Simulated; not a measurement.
System: VRu, space group Pm-3m (No. 221).

Starting cell:
```xyz
2
Lattice="3.0048 0.0000 0.0000 0.0000 3.0048 0.0000 0.0000 0.0000 3.0048" Properties=species:S:1:pos:R:3 pbc="T T T"
V     1.5024    1.5024    1.5024
Ru    0.0000    0.0000    0.0000
```

Input of one of the runs behind the figure:
```
crystal:
  lattice:
    - [3.0047557039, 0.0, 0.0]
    - [0.0, 3.0047557039, 0.0]
    - [0.0, 0.0, 3.0047557039]
  atoms:
    - { symbol: V, position: [0.5, 0.5, 0.5] }
    - { symbol: Ru, position: [0.0, 0.0, 0.0] }
basis:
  ecutwfc: 420
kpoints:
  mp_grid: { grid: [14, 14, 14] }
hamiltonian:
  xc: pbe
scf:
  occupations: { method: gaussian, width: 0.1 }
output:
  forces: true
  stress: true
  eigenvalues: true
```

How it was computed, with an electronic-structure code: energy, stress and cell of a relaxed crystal along a series of strains, atoms and what the cell freedom names relaxed within the symmetry; plane waves with PAW datasets, Γ-centred k mesh; energies extrapolated to zero smearing. Level: PBE, no spin polarisation.

- wave cutoff: 420 eV
- k mesh: 14×14×14
- occupations: Gaussian
- smearing width: 0.1 eV
- strain kind: biaxial in the ab plane
- cell freedom: length and tilt of c free

What does the calculation give for the energy change and volume change against strain? The strain takes the values −3, −2, −1, 0, 1, 2, 3 %.

The energy rises on both sides of the starting structure, which is therefore the lowest of these points. The energy change is 13.82 meV/atom at strain −3 % and 17.76 meV/atom at 3 %; the lowest computed point is at strain 0 % (0.00 meV/atom). The volume change rises from −0.78 % at strain −3 % to 2.09 % at 3 %. The solid is metallic at every point.

| strain (%) | energy change (meV/atom) | volume change (%) |
| --- | --- | --- |
| −3 | 13.82 | −0.78 |
| −2 | 7.13 | −0.74 |
| −1 | 1.97 | −0.58 |
| 0 | 0.00 | 0.00 |
| 1 | 2.12 | 0.71 |
| 2 | 8.34 | 1.40 |
| 3 | 17.76 | 2.09 |

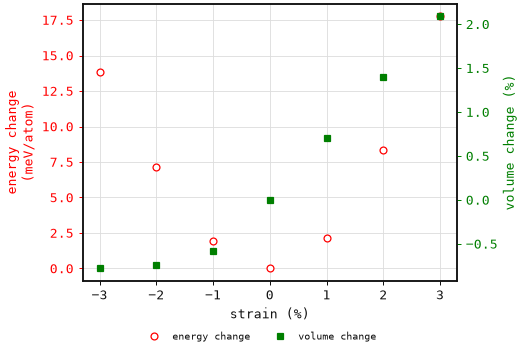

Wall-clock times with 2 atoms in the input: PBE single point, 3.2 s; PBE cell relaxation (6 runs), 33 to 44 s each. They ran on one thread (processor not recorded). Each time covers all that its run computed. The program was a development build.
